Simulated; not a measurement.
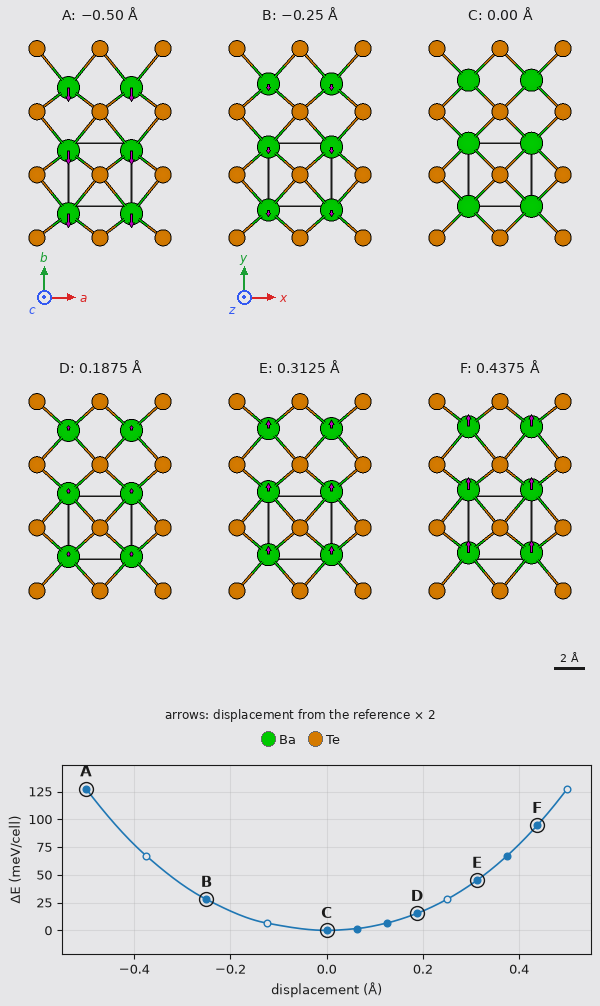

Energy scan for crystalline BaTe (Pm-3m), in which the whole Ba sublattice is shifted rigidly, along Cartesian [0 1 0], all else fixed. The lettered frames are marked on the plot. Hollow markers are points alike by symmetry, not computed again. A ball-and-stick model of the cell of the calculation, repeated 1 × 2 × 2 with one cell outlined, seen along the c axis. Purple arrows: displacements from the reference.

Theory: DFT PBE, scalar-relativistic, plane waves, PAW. Set-up: plane-wave cutoff 420 eV; k-point mesh 6 × 6 × 6; occupations gaussian; smearing width 0.05 eV; no spin polarisation. Energies (free energies at the smearing named) are counted from the cell as listed in its source, which wasn't relaxed.

Q: Read off the main features of the energy profile.

A: Of the computed points the lowest is at the displacement 0.00 Å, 0.0 meV/cell. At the ends of the scan the energy is 127.5 meV/cell (−0.50 Å) and 127.5 meV/cell (0.50 Å). A fit over the points gives a curvature at zero of about 0.85 eV/Å² per cell. The well is symmetric. At the highest point the shortest interatomic distance is 3.43 Å, against 3.69 Å in the reference. The distortion takes the space group from Pm-3m to P4mm.

Run times: 9 of the runs behind this (PBE single point; inputs of 2 atoms) took 1.6 to 6.9 s of wall time each (median 4.4 s), on one thread (processor not recorded). The program was a development build.
